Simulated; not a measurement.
Single-point calculation of Pt$_{6}$H (part 2 of 2)

Pt$_{6}$H (slab, 14 atoms in the cell); DFT PBE, scalar-relativistic, plane waves, PAW, PAW set soft_1, no spin polarisation; cutoff 420 eV, 6×6×1 k-mesh, Gaussian smearing of 0.1 eV. The structure derives from an entry of the Crystallography Open Database.

Geometry of the input (Å; fractional positions):
```
5.6143  0.0000  0.0000
-2.8072  4.8622  0.0000
0.0000  0.0000  22.6193
Pt 0.3333  0.1667  0.1768
Pt 0.3333  0.6667  0.1768
Pt 0.8333  0.1667  0.1768
Pt 0.8333  0.6667  0.1768
Pt 0.1667  0.3333  0.2790
Pt 0.1667  0.8333  0.2790
Pt 0.6667  0.3333  0.2790
Pt 0.6667  0.8333  0.2790
Pt 0.0000  0.0000  0.3811
Pt 0.0000  0.5000  0.3811
Pt 0.5000  0.0000  0.3811
Pt 0.5000  0.5000  0.3811
H  0.2114  0.4229  0.5137
H  0.2886  0.5771  0.5137
```

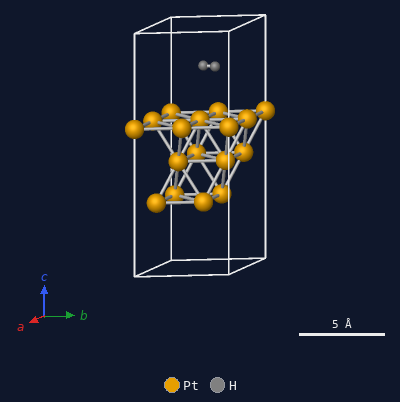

The structure (ball-and-stick view of the cell of the calculation, with the vacuum cut short, seen slightly off an axis). An atom can appear more than once, as a periodic image.

### Output, continued
```
  k-point 0: bands = ["-95.5842", "-95.5668", "-95.5658", "-95.5640", "-95.1209", "-95.1172", "-95.1035", "-95.1025", "-95.1011", "-95.1010", "-95.0981", "-95.0958", "-49.8972", "-49.8970", "-49.8965", "-49.7544", "-49.7186", "-49.7175", "-49.7154", "-49.6590", "-49.6573", "-49.6563", "-49.5778", "-49.5777", "-49.5182", "-49.5179", "-49.5175", "-49.4898", "-49.4892", "-49.4892", "-49.2849", "-49.2841", "-49.2838", "-49.2821", "-49.2798", "-49.2780", "-49.2064", "-49.2064", "-49.2036", "-49.2029", "-49.0546", "-49.0259", "-49.0173", "-49.0147", "-49.0129", "-49.0075", "-49.0041", "-49.0012", "-6.0192", "-4.2981", "-3.8126", "-3.4093", "-3.4088", "-3.4086", "-3.1456", "-3.1448", "-3.1443", "-2.6718", "-2.6688", "-2.6687", "-2.5643", "-2.5621", "-2.5613", "-2.0917", "-1.1152", "-1.1137", "-1.1032", "-0.7846", "-0.7845", "-0.7820", "-0.6440", "-0.5247", "-0.5247", "-0.1783", "-0.1782", "-0.1616", "-0.0006", "0.0009", "0.0011", "0.0280", "0.0281", "0.5772", "0.5810", "0.5824", "1.4850", "1.4850", "1.5139", "1.5154", "1.5165", "1.5857", "1.5883", "1.5935", "2.1621", "2.1624", "2.2315", "2.6480", "2.6494", "2.6500", "2.6970", "2.7015", "2.7046", "2.7988", "2.7990", "3.0030", "3.0035", "3.0035", "3.3571", "3.3577", "3.3584", "3.4036", "3.4042", "3.4049", "3.8061", "4.0303", "4.0347", "4.0430", "5.6411", "5.6485", "5.6512", "5.6780", "5.6787", "5.6811", "8.1307", "8.4492", "8.5654", "8.5850", "8.6473", "8.7821", "8.7976", "8.8444", "9.1615"]
  k-point 1: bands = ["-95.5830", "-95.5676", "-95.5658", "-95.5644", "-95.1196", "-95.1160", "-95.1037", "-95.1035", "-95.1012", "-95.1010", "-95.0993", "-95.0958", "-49.8854", "-49.8852", "-49.8760", "-49.7509", "-49.7183", "-49.7157", "-49.7142", "-49.6701", "-49.6695", "-49.6522", "-49.5997", "-49.5832", "-49.5066", "-49.5058", "-49.4974", "-49.4807", "-49.4803", "-49.4732", "-49.2959", "-49.2949", "-49.2941", "-49.2895", "-49.2790", "-49.2747", "-49.2272", "-49.2246", "-49.2117", "-49.2081", "-49.0512", "-49.0250", "-49.0165", "-49.0160", "-49.0122", "-49.0080", "-49.0064", "-49.0017", "-5.7831", "-4.0602", "-3.5867", "-3.4099", "-3.2279", "-3.2276", "-3.0694", "-2.9814", "-2.9806", "-2.6331", "-2.5800", "-2.5777", "-2.4321", "-2.3394", "-2.3367", "-2.0818", "-1.1112", "-1.1025", "-1.0733", "-0.7293", "-0.6879", "-0.6878", "-0.6849", "-0.6496", "-0.4785", "-0.3561", "-0.1954", "-0.1934", "-0.0564", "-0.0464", "-0.0070", "0.0523", "0.2021", "0.3638", "0.4860", "0.4898", "1.2292", "1.2334", "1.3088", "1.3460", "1.4095", "1.5192", "1.5220", "1.5229", "1.6100", "2.1580", "2.1701", "2.2027", "2.2067", "2.4069", "2.4740", "2.4760", "2.5591", "2.6531", "2.6560", "2.7888", "2.7919", "2.7984", "2.8050", "2.9275", "2.9939", "3.0891", "3.1062", "3.1078", "3.1431", "3.7579", "4.6021", "4.6035", "4.7132", "5.3705", "5.3758", "6.2960", "6.8204", "6.8264", "8.2254", "8.5430", "8.5503", "8.6340", "8.9729", "9.0664", "9.0805", "9.2107", "9.8223"]
  k-point 2: bands = ["-95.5796", "-95.5705", "-95.5658", "-95.5649", "-95.1163", "-95.1129", "-95.1069", "-95.1035", "-95.1023", "-95.1013", "-95.1010", "-95.0958", "-49.8570", "-49.8569", "-49.8186", "-49.7416", "-49.7213", "-49.7122", "-49.7112", "-49.6995", "-49.6989", "-49.6593", "-49.6377", "-49.5978", "-49.4789", "-49.4775", "-49.4583", "-49.4573", "-49.4408", "-49.4253", "-49.3237", "-49.3224", "-49.3223", "-49.3170", "-49.2845", "-49.2808", "-49.2648", "-49.2607", "-49.2259", "-49.2223", "-49.0425", "-49.0233", "-49.0202", "-49.0145", "-49.0115", "-49.0107", "-49.0096", "-49.0027", "-5.1269", "-3.5951", "-3.4402", "-3.0029", "-2.8926", "-2.7602", "-2.7595", "-2.5963", "-2.5950", "-2.5037", "-2.2810", "-2.2797", "-2.1249", "-2.0411", "-1.7449", "-1.7436", "-1.1698", "-1.1674", "-1.1542", "-0.9823", "-0.9475", "-0.6869", "-0.6835", "-0.6158", "-0.5721", "-0.3941", "-0.3928", "-0.2318", "-0.0018", "0.0013", "0.1045", "0.1382", "0.1418", "0.1876", "0.2679", "0.6745", "0.7020", "0.7160", "0.7219", "0.8093", "0.9048", "0.9089", "1.0434", "1.1710", "1.2090", "1.2129", "1.3320", "1.4251", "1.8017", "1.8042", "1.8091", "1.9752", "2.0840", "2.1173", "2.1705", "2.1750", "2.3155", "2.4234", "2.6410", "2.6838", "2.6894", "2.8191", "2.8651", "3.0541", "3.0564", "3.7667", "4.8827", "4.8847", "5.3052", "5.6699", "5.6789", "6.0805", "7.5762", "7.5986", "8.2165", "8.9766", "9.0815", "9.0819", "9.1737", "9.4672", "10.0916", "10.1143", "10.2292"]
  k-point 12: bands = ["-95.5768", "-95.5719", "-95.5686", "-95.5636", "-95.1134", "-95.1098", "-95.1090", "-95.1061", "-95.1050", "-95.1006", "-95.0999", "-95.0962", "-49.8411", "-49.8184", "-49.7826", "-49.7519", "-49.7342", "-49.7235", "-49.7164", "-49.7063", "-49.7061", "-49.6753", "-49.6380", "-49.6146", "-49.4627", "-49.4464", "-49.4408", "-49.4246", "-49.4052", "-49.3932", "-49.3740", "-49.3672", "-49.3304", "-49.3238", "-49.2999", "-49.2966", "-49.2645", "-49.2612", "-49.2419", "-49.2390", "-49.0351", "-49.0248", "-49.0197", "-49.0182", "-49.0147", "-49.0093", "-49.0086", "-49.0037", "-4.5400", "-3.7022", "-2.9939", "-2.9525", "-2.6775", "-2.5290", "-2.4524", "-2.3082", "-2.3020", "-2.2319", "-2.1043", "-2.0641", "-1.8738", "-1.7413", "-1.5497", "-1.5434", "-1.4179", "-1.2290", "-1.1946", "-1.1898", "-1.1094", "-0.8726", "-0.8428", "-0.7326", "-0.6543", "-0.4010", "-0.3638", "-0.2128", "-0.2050", "-0.1708", "-0.1287", "-0.0862", "-0.0015", "0.0449", "0.1548", "0.3146", "0.3948", "0.4218", "0.4599", "0.5381", "0.5712", "0.6957", "1.0622", "1.0802", "1.0897", "1.2577", "1.2863", "1.3549", "1.4173", "1.5395", "1.5453", "1.8580", "1.8702", "2.0120", "2.2307", "2.2657", "2.3761", "2.4065", "2.5634", "2.5800", "2.6474", "2.6970", "2.8000", "2.8567", "2.8739", "3.5658", "3.9677", "4.2807", "5.0475", "6.0652", "6.4614", "7.0230", "7.6938", "8.1764", "8.2485", "9.0448", "9.0957", "9.1896", "9.6643", "9.7438", "9.8823", "10.1829", "10.5861"]
```

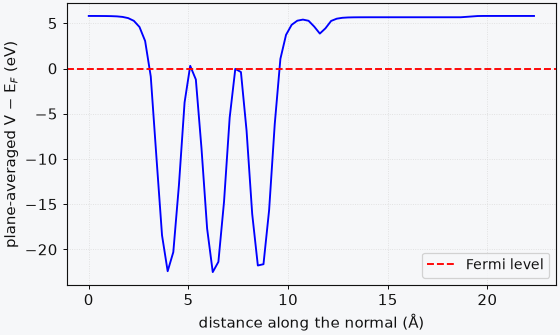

Plane average of the electrostatic potential energy of an electron across the cell, from the Fermi level. The vacuum level lies 5.67 eV above the Fermi level on the upper side and 5.81 eV on the lower.

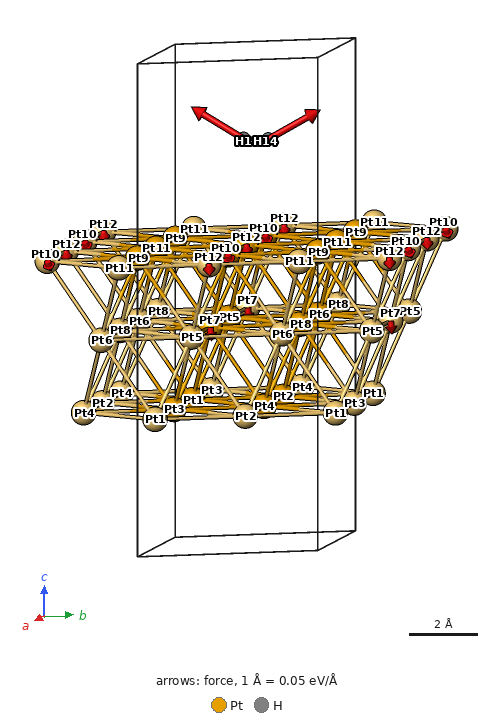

Forces on the atoms as red arrows (ball-and-stick view of the cell of the calculation, with the vacuum cut short, seen slightly off an axis; neighbours outside the cell are drawn fainter; atoms are numbered from 1 in the order of the input); the smallest are left out. The largest act on H13, H14 (0.09 eV/Å). The geometry is not a stationary point of this energy.

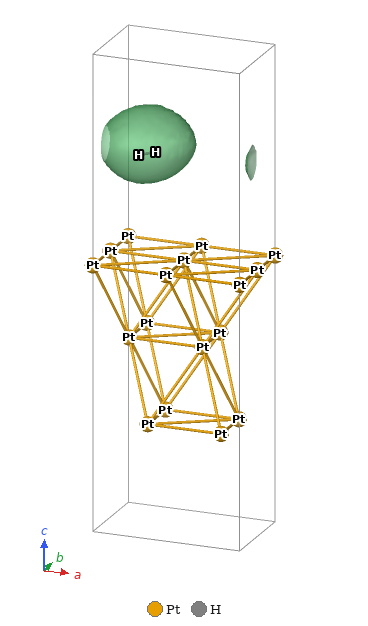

Isosurface of the electron localisation function at 0.75 (green), seen slightly off an axis. Core shells and regions of very low density are left out. Sticks mark near contacts. Values along some short contacts: H–H (0.75 Å): the ELF is about 1 at the midpoint (a covalent bond by its length). Pt–Pt (2.81 Å): the ELF is about 0.30 at the midpoint; no shared electron pair. The fields are those of the smooth PAW valence density.

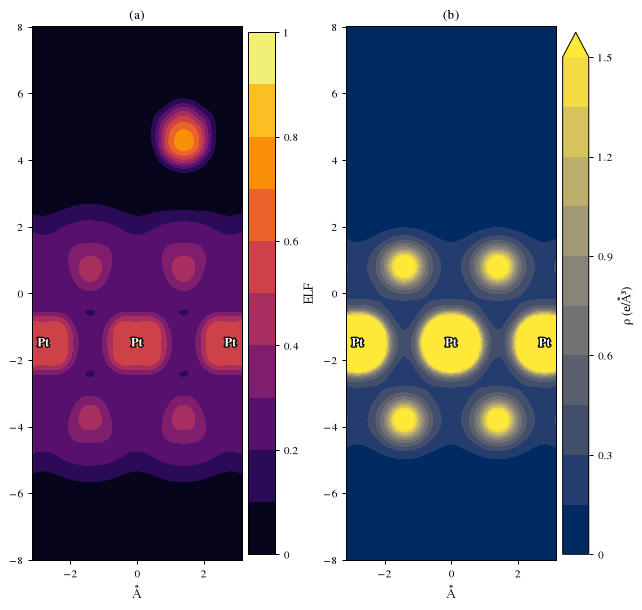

(a) ELF; (b) valence pseudo-density on the (010) plane of the calculation cell, a cut from vacuum to vacuum. The section cuts through Pt sites. Pt–Pt (2.81 Å): ρ at the midpoint is about 0.35 e/Å³; the ELF is about 0.30 at the midpoint; no shared electron pair. The density dies away to nearly zero in the vacuum. The strong features right at Pt lie inside the PAW spheres (semicore, d or f shells) and say nothing about bonding.

### Key numbers

| quantity | value |
| --- | --- |
| outcome | converged |
| electrons treated | 218 |
| free energy | −150323.0227 eV |
| work function, top face | 5.67 eV |
| work function, bottom face | 5.81 eV |
| Fermi energy | 2.798 eV |
| gap on the k-point mesh | none (metallic) |
| work function (upper face) | 5.67 eV |
| largest force (length of the vector) | 0.092 eV/Å |
| hardware | 4 threads of Arm Neoverse N1, 98 GiB of memory available, shared host |
| wall time | 76 s (CPU time 4.9 min) |
| peak memory | 2.1 GiB |

### Notes

The program warns: the exchange-correlation potential is rough where the density is thin. Spin–orbit coupling is left out, which matters for Pt.
